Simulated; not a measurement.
## Two runs on Zr2AlC

System: Zr2AlC (P6₃/mmc, 8 atoms in the cell).
Method of run 1: DFT PBEsol, scalar-relativistic, plane waves, PAW, no spin polarisation.

The structure derives from a Materials Project entry. Text and figures count atoms from 1; the logs count them from 0 in places.

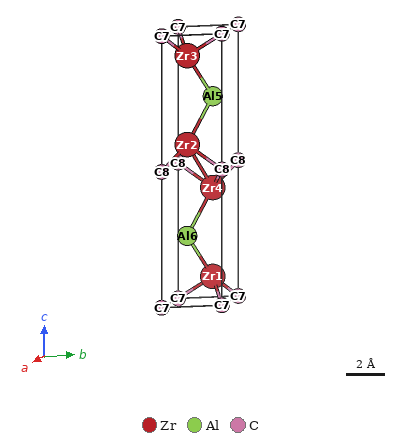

The input geometry (ball-and-stick view of the cell of the calculation, seen slightly off an axis; atoms are numbered from 1 in the order of the input).

**Input file, run 1**
```yaml
crystal:
  lattice:
    - [3.2897760435, 0.0, 0.0]
    - [-1.6448880218, 2.8490296264, 0.0]
    - [0.0, 0.0, 14.5160254793]
  atoms:
    - { symbol: Zr, position: [0.3333333333, 0.6666666667, 0.0863599366] }
    - { symbol: Zr, position: [0.6666666667, 0.3333333333, 0.5863599366] }
    - { symbol: Zr, position: [0.6666666667, 0.3333333333, 0.9136400634] }
    - { symbol: Zr, position: [0.3333333333, 0.6666666667, 0.4136400634] }
    - { symbol: Al, position: [0.3333333333, 0.6666666667, 0.75] }
    - { symbol: Al, position: [0.6666666667, 0.3333333333, 0.25] }
    - { symbol: C, position: [0.0, 0.0, 0.0] }
    - { symbol: C, position: [0.0, 0.0, 0.5] }
basis:
  ecutwfc: 420
kpoints:
  mp_grid: { grid: [12, 12, 4] }
  band_path:
    path:
      - [0.0, 0.0, 0.0]
      - [0.5, 0.0, 0.0]
      - [0.3333333333, 0.3333333333, 0.0]
      - [0.0, 0.0, 0.5]
      - [0.5, 0.0, 0.5]
      - [0.3333333333, 0.3333333333, 0.5]
    npoints: 1
hamiltonian:
  xc: pbesol
scf:
  occupations: { method: gaussian, width: 0.1 }
  n_extra_bands: 7
output:
  forces: true
  stress: true
  eigenvalues: true
```

Command:
```bash
dft run input.yaml --threads 2 --pin off --max-ram 5120MiB --backend cpu --events-out ev --progress --plain --runs-dir out
```

Hardware: 2 threads of Intel Xeon (Granite Rapids), 32 GiB of memory available, shared host.

**Output, shortened to warnings, some set-up lines, iterations and results (run 1)**
```
Basis set: ecut = 420 eV, 2701 PW (Γ), exchange–correlation on 48×48×200 points (8 copies of the dense FFT grid, shifted against one another)
Symmetry: 24 space group operations
k-points: 57 of 576
Initial density: superposition of atomic densities (neutral atoms: chi_scale 0, normalization atom), corrected by the library's trained network
[...]
SCF iter   1: F=—  HF=-18062.692332 eV  |F-HF|=—  |Δ(HF+E_count)|=         —  Δρ=4.58e-3  dr2=4.70e-2  ethr=1.77e-3  ⟨swp⟩=5.8  Hψ=9085  notcnv=0  defer=1
SCF iter   2: F=—  HF=-18062.683173 eV  |F-HF|=—  |Δ(HF+E_count)|=   9.16e-3  Δρ=2.39e-3  dr2=1.22e-2  ethr=7.57e-5  ⟨swp⟩=1.8  Hψ=2916  notcnv=0  defer=2
SCF iter   3: F=—  HF=-18062.679880 eV  |F-HF|=—  |Δ(HF+E_count)|=   3.29e-3  Δρ=6.64e-4  dr2=1.06e-3  ethr=1.97e-5  ⟨swp⟩=2.4  Hψ=2965  notcnv=0  defer=2
SCF iter   4: F=—  HF=-18062.679646 eV  |F-HF|=—  |Δ(HF+E_count)|=   2.34e-4  Δρ=1.73e-4  dr2=4.24e-5  ethr=1.72e-6  ⟨swp⟩=2.0  Hψ=2886  notcnv=0  defer=2
SCF iter   5: F=—  HF=-18062.679600 eV  |F-HF|=—  |Δ(HF+E_count)|=   4.61e-5  Δρ=3.22e-5  dr2=1.71e-6  ethr=6.85e-8  ⟨swp⟩=2.1  Hψ=3173  notcnv=0  defer=2
SCF iter   6: F=-18062.679600 eV  HF=-18062.679600 eV  |F-HF|=1.09e-8  |Δ(HF+E_count)|=   2.49e-7  Δρ=4.56e-6  dr2=2.56e-8  ethr=1.61e-10  ⟨swp⟩=7.6  Hψ=9896  notcnv=0
SCF 1 converged in 6 iterations: F = -18062.679600 eV  dr2 = 2.56e-8
NSCF: frozen V_eff on 6 k-points
SCF converged after 6 iterations
Free energy (F): -18062.679600 eV
Harris-Foulkes:  -18062.679600 eV  (|F-HF|=1.09e-8)
Internal energy: -18062.667505 eV  (E = F + TS)
E sigma→0 (E₀):  -18062.673552 eV
Entropy (-TS):   -0.012095 eV (-1.512 meV/atom)
Fermi energy:    11.789048 eV
--- Per-component energies (eV) ---
  E_band       = -382.385693
  E_kinetic    = 1559.213199
  E_local      = -4267.201387  (includes V_loc(G=0)·N_el)
  E_nonlocal   = 396.323125
  E_hartree    = 1608.534726
  E_xc         = -819.775053
  E_vxc        = -943.249314  (∫ρ·V_xc dr)
  E_paw        = -12698.536281  (= ΣΔE_a)
  E_vpaw       = -344.540290  (= ΣTr[D̂ρ^β])
  E_aug_tail   = 0.000101  (compensation charges beyond the density's cutoff)
  E_ewald      = -3841.969296
  E_core_change = 0.743361  (= ΣΔE_core)
  E_smearing   = -0.012095  (= −TS)
  E_closure    = -0.000000  (closes the sum)
  Σ components = -18062.679600   (vs F -18062.679600, Δ=0.00e0)
--- Forces (eV/Å), atoms counted from 1 ---
  atom   1  Zr     0.00000000     0.00000000    -0.00047653
  atom   2  Zr     0.00000000    -0.00000000    -0.00047653
  atom   3  Zr     0.00000000    -0.00000000     0.00047653
  atom   4  Zr    -0.00000000     0.00000000     0.00047653
  atom   5  Al    -0.00000000     0.00000000     0.00000000
  atom   6  Al    -0.00000000    -0.00000000     0.00000000
  atom   7  C      0.00000000     0.00000000     0.00000000
  atom   8  C      0.00000000     0.00000000     0.00000000
  max |Σ_I F_I| component: 5.55e-17 eV/Å
--- Stress (GPa, compression-positive) ---
       -0.022452       0.000000       0.000000
        0.000000      -0.022452       0.000000
        0.000000       0.000000      -0.008246
  P = ⅓ Tr σ = -0.0177 GPa (-0.177 kbar)
```

The input of run 2 differs as follows (lines with − go, lines with + come):
```diff
-  ecutwfc: 420
+  ecutwfc: 500
-  xc: pbesol
+  xc: r2scan
```

How does run 2 compare with run 1?

The total energies belong to different methods, so their difference says nothing on which is more stable or more accurate. The pressure goes from −0.02 to 3.74 GPa. The largest force goes from 0.000 to 0.287 eV/Å. The functional changes from PBEsol to r2SCAN. The SCF takes 7 iterations against 6. The plane waves at Γ go from 2701 to 3383. On the same kind of shared host run 2 took about 2.2 times as long.

**Output, shortened to warnings, some set-up lines, iterations and results (run 2)**
```
Basis set: ecut = 500 eV, 3383 PW (Γ), exchange–correlation on 96×96×432 points (64 copies of the dense FFT grid, shifted against one another)
Symmetry: 24 space group operations
k-points: 57 of 576
Initial density: superposition of atomic densities (neutral atoms: chi_scale 0, normalization atom), corrected by the library's trained network
[...]
SCF iter   1: F=—  HF=-18370.046692 eV  |F-HF|=—  |Δ(HF+E_count)|=         —  Δρ=8.92e-3  dr2=1.76e-1  dr2_τ=3.04e-1  ethr=1.77e-3  ⟨swp⟩=5.8  Hψ=9013  notcnv=0  defer=3
SCF iter   2: F=—  HF=-18370.211253 eV  |F-HF|=—  |Δ(HF+E_count)|=   1.65e-1  Δρ=5.35e-3  dr2=6.60e-2  dr2_τ=1.86e-3  ethr=2.83e-4  ⟨swp⟩=2.3  Hψ=4017  notcnv=0  defer=129
SCF iter   3: F=—  HF=-18370.206639 eV  |F-HF|=—  |Δ(HF+E_count)|=   4.61e-3  Δρ=1.22e-3  dr2=4.82e-3  dr2_τ=2.16e-4  ethr=1.06e-4  ⟨swp⟩=3.0  Hψ=3988  notcnv=0  defer=129
SCF iter   4: F=—  HF=-18370.206392 eV  |F-HF|=—  |Δ(HF+E_count)|=   2.47e-4  Δρ=7.75e-4  dr2=1.26e-3  dr2_τ=9.38e-5  ethr=7.77e-6  ⟨swp⟩=2.0  Hψ=2865  notcnv=0  defer=129
SCF iter   5: F=—  HF=-18370.206299 eV  |F-HF|=—  |Δ(HF+E_count)|=   9.27e-5  Δρ=1.20e-4  dr2=5.20e-5  dr2_τ=3.65e-6  ethr=2.04e-6  ⟨swp⟩=2.0  Hψ=2881  notcnv=0  defer=129
SCF iter   6: F=—  HF=-18370.206305 eV  |F-HF|=—  |Δ(HF+E_count)|=   5.94e-6  Δρ=4.34e-5  dr2=4.42e-6  dr2_τ=9.60e-8  ethr=8.39e-8  ⟨swp⟩=2.4  Hψ=3118  notcnv=0  defer=129
SCF iter   7: F=-18370.206306 eV  HF=-18370.206306 eV  |F-HF|=1.69e-8  |Δ(HF+E_count)|=   3.38e-7  Δρ=7.30e-6  dr2=9.31e-8  dr2_τ=3.14e-9  ethr=1.61e-10  ⟨swp⟩=8.6  Hψ=10414  …
SCF 1 converged in 7 iterations: F = -18370.206306 eV  dr2 = 9.31e-8
NSCF: frozen V_eff on 6 k-points
SCF converged after 7 iterations
Free energy (F): -18370.206306 eV
Harris-Foulkes:  -18370.206306 eV  (|F-HF|=1.69e-8)
Internal energy: -18370.193043 eV  (E = F + TS)
E sigma→0 (E₀):  -18370.199674 eV
Entropy (-TS):   -0.013263 eV (-1.658 meV/atom)
Fermi energy:    11.976359 eV
--- Per-component energies (eV) ---
  E_band       = -422.629238
  E_kinetic    = 1558.909357
  E_local      = -4251.780091  (includes V_loc(G=0)·N_el)
  E_nonlocal   = 385.582663
  E_hartree    = 1604.143533
  E_xc         = -794.608293
  E_vxc        = -1041.526807  (∫ρ·V_xc dr)
  E_paw        = -13029.642232  (= ΣΔE_a)
  E_vpaw       = -340.747023  (= ΣTr[D̂ρ^β])
  E_aug_tail   = 0.000046  (compensation charges beyond the density's cutoff)
  E_vtau       = 58.643892  (kinetic-family band-sum trace: ∫τ·v_τ [+ j·A + Jᵃ·Aᵃ] dr)
  E_ewald      = -3841.969296
  E_core_change = -0.828730  (= ΣΔE_core)
  E_smearing   = -0.013263  (= −TS)
  E_closure    = -0.000000  (closes the sum)
  Σ components = -18370.206306   (vs F -18370.206306, Δ=0.00e0)
--- Forces (eV/Å), atoms counted from 1 ---
  atom   1  Zr    -0.00000000     0.00000000     0.28745602
  atom   2  Zr    -0.00000000    -0.00000000     0.28745602
  atom   3  Zr     0.00000000    -0.00000000    -0.28745602
  atom   4  Zr     0.00000000     0.00000000    -0.28745602
  atom   5  Al    -0.00000000     0.00000000     0.00000000
  atom   6  Al    -0.00000000    -0.00000000     0.00000000
  atom   7  C      0.00000000     0.00000000     0.00000000
  atom   8  C      0.00000000     0.00000000    -0.00000000
  max |Σ_I F_I| component: 9.25e-17 eV/Å
--- Stress (GPa, compression-positive) ---
        3.786086       0.000000       0.000000
        0.000000       3.786086       0.000000
        0.000000       0.000000       3.660809
  P = ⅓ Tr σ = 3.7443 GPa (37.443 kbar)
```

**The two runs side by side**

| quantity | run 1 | run 2 |
| --- | --- | --- |
| outcome | converged | converged |
| free energy per atom (eV) | −2257.8349 | −2296.2758 |
| energy per atom, smearing taken to zero (eV) | −2257.8342 | −2296.2750 |
| gap on the mesh (eV) | 0.00 | 0.00 |
| pressure (GPa) | −0.02 | 3.74 |
| largest force (eV/Å) | 0.000 | 0.287 |
| SCF iterations | 6 | 7 |
| irreducible k-points | 57 | 57 |
| plane waves at Γ | 2701 | 3383 |
| wall time (shared host) | 4.7 s | 10 s |
